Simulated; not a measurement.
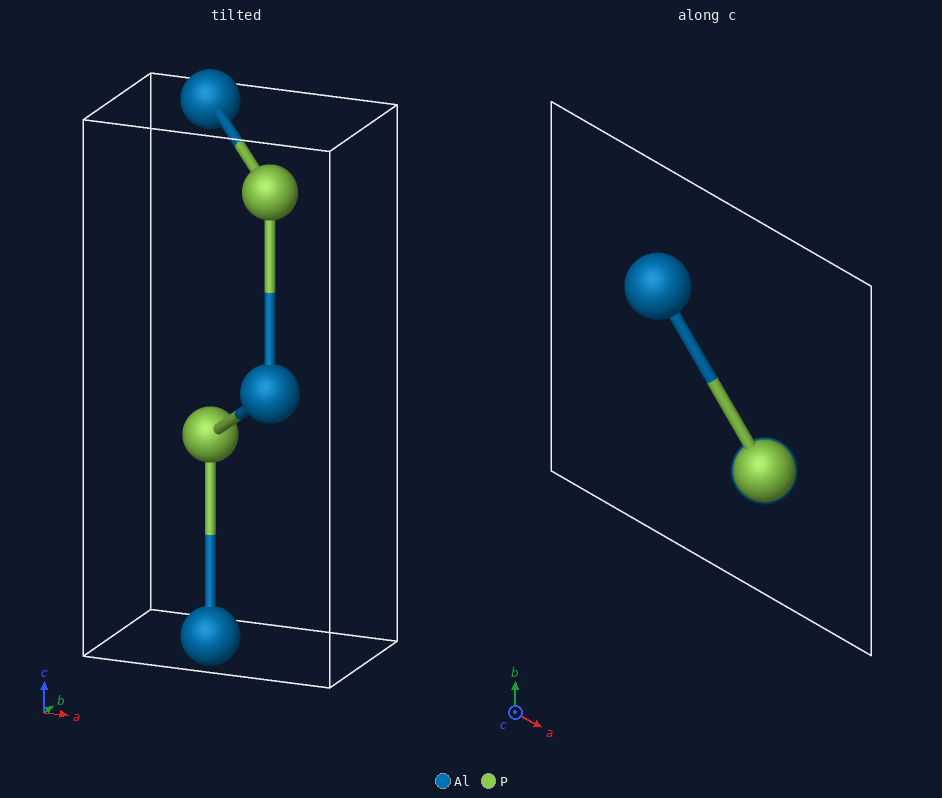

This ball-and-stick model is shown slightly off an axis and along the c axis. The edges of the conventional unit cell are marked. Cell: a = 3.89 Å, b = 3.89 Å, c = 6.38 Å, α = 90.00°, β = 90.00°, γ = 120.00°.

Starting structure: a structure listed in the Materials Project. Earlier steps of the study may have refined or changed the cell and positions. It went into a calculation with the program.

State composition, symmetry and coordination.

Answer. The material is AlP. Space group: P6_3mc (No. 186). Lattice: primitive hexagonal. The arrangement is known as wurtzite. One cell contains 2 Al, 2 P, 4 atoms in all. Each Al has four P in a tetrahedral arrangement at about 2.4 Å. About every P there are four Al in a tetrahedral arrangement at about 2.4 Å. The bonds build a three-dimensional framework.

Method used: DFT r2SCAN, scalar-relativistic, plane waves, PAW. It ran with a plane-wave cutoff of 500 eV, k-points on a 9×9×4 grid, Gaussian smearing of 0.02 eV, no spin polarisation.

What does the calculation say: metal or gapped?

Answer. A semiconductor at this level, with a gap of 2.31 eV, indirect.

State the Bader charges by element.

Answer. Al +2.18 e; P -2.18 e.

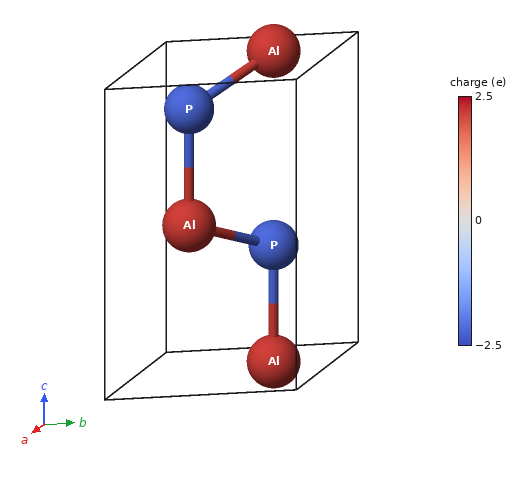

The atoms coloured by those charges. The run's cell of 4 atoms is drawn.

Are forces and stress small enough to call this relaxed?

Answer. No. All forces vanish to within 0.01 eV/Å. The pressure is -1.3 GPa, so the cell would contract.

The r2SCAN single point behind this (4 atoms in its input) needed 93 s of wall time on one thread of Intel Xeon Platinum 8488C (Sapphire Rapids). Launch command: `dft run input.yaml --threads 1 --pin off --max-ram 2560MiB --backend cpu --events-out ev --progress --plain --runs-dir out`. The host was shared, and the program was a development build.
